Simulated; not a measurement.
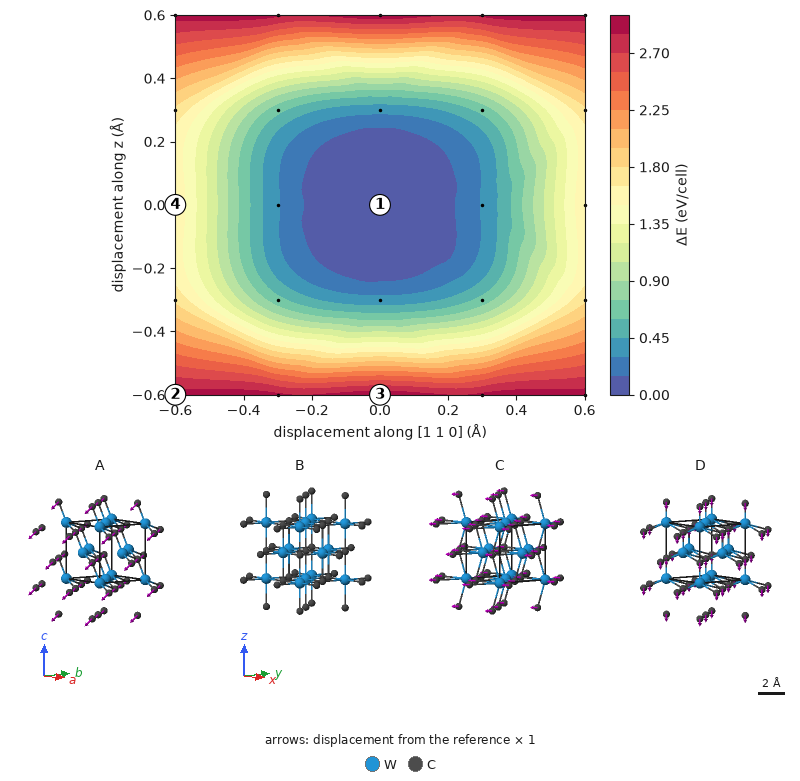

A crystal of WC (Fm-3m): the C atom (one in each cell of 2 atoms) is moved over the plane of the Cartesian directions [1 1 0] and z, all else fixed. The map is interpolated between the computed points (dots). The frames are shuffled; each belongs to one numbered point. A ball-and-stick model of the conventional cell (4 times the calculation's cell), seen nearly along the normal of the scanned plane. Purple arrows: displacements from the reference. Lengths and directions refer to the drawn axes.

The calculation used DFT r2SCAN, scalar-relativistic, plane waves, PAW. Set-up: plane-wave cutoff 500 eV; k-point mesh 18 × 18 × 18; occupations gaussian; smearing width 0.15 eV; no spin polarisation. Energies (free energies at the smearing named) are counted from the cell as listed in its source, which wasn't relaxed.

Q: Which frame belongs to which numbered point?

A: Point 1 is frame B, at (0.00, 0.00) and 0.00 eV/cell; 2 is frame A, at (−0.60, −0.60) and 2.92 eV/cell; 3 is frame D, at (0.00, −0.60) and 2.95 eV/cell; 4 is frame C, at (−0.60, 0.00) and 1.62 eV/cell. In pairs of (displacement along [1 1 0] (Å); displacement along z (Å)): the lowest computed point lies at (0.00, 0.00) (0.00 eV/cell), the highest at (0.00, −0.60), (0.00, 0.60) (2.95 eV/cell).  Over the ranges scanned the energy rises more along the second axis, the displacement along z.

Cost: 9 of the runs behind this (r2SCAN single point; inputs of 2 atoms) took 12 to 53 s of wall time each (median 29 s), on one thread of AMD EPYC 7R43 (Zen 3) or Intel Xeon at 2.7 GHz. Launch command: `dft run input.yaml --threads 1 --pin off --max-ram 2560MiB --backend cpu --events-out ev --progress --plain --runs-dir out`. The hosts were shared with other jobs. The program was a development build.
